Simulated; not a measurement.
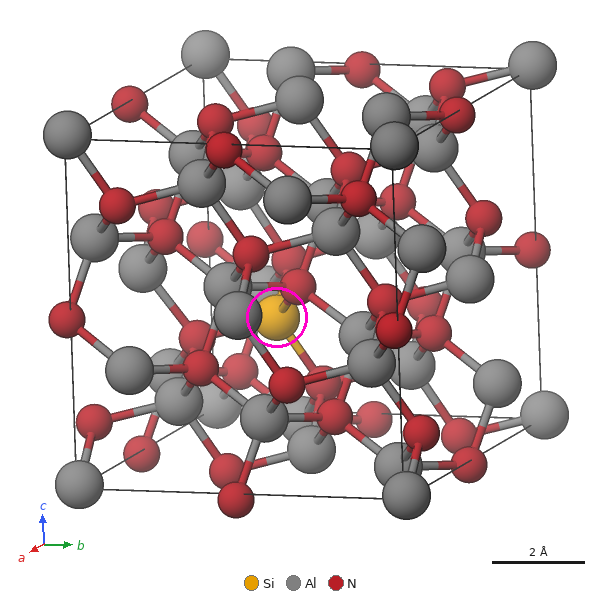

Ball-and-stick representation of a periodic structure, projected slightly off an axis. The frame is the supercell; atoms at its boundary are shown with their periodic copies. The host is AlN, in a cell of 48 sites, and the cell carries a charge of +1. A ring marks the defect's site.

Question: What imperfection does the supercell contain?

Answer: Silicon on an aluminium site (a substitutional impurity). It is bonded to four N in a tetrahedral arrangement at about 1.8 Å.

The atoms were relaxed in the host's cell with the program, DFT PBE, scalar-relativistic, plane waves, PAW.

Run time: a run of the PBE relaxation behind this (48 atoms in its input) took 42 s of wall time on 4 threads of Arm Neoverse V1, with a peak memory of 1 GiB. The machine was shared, so the time is rough. The program was a development build.
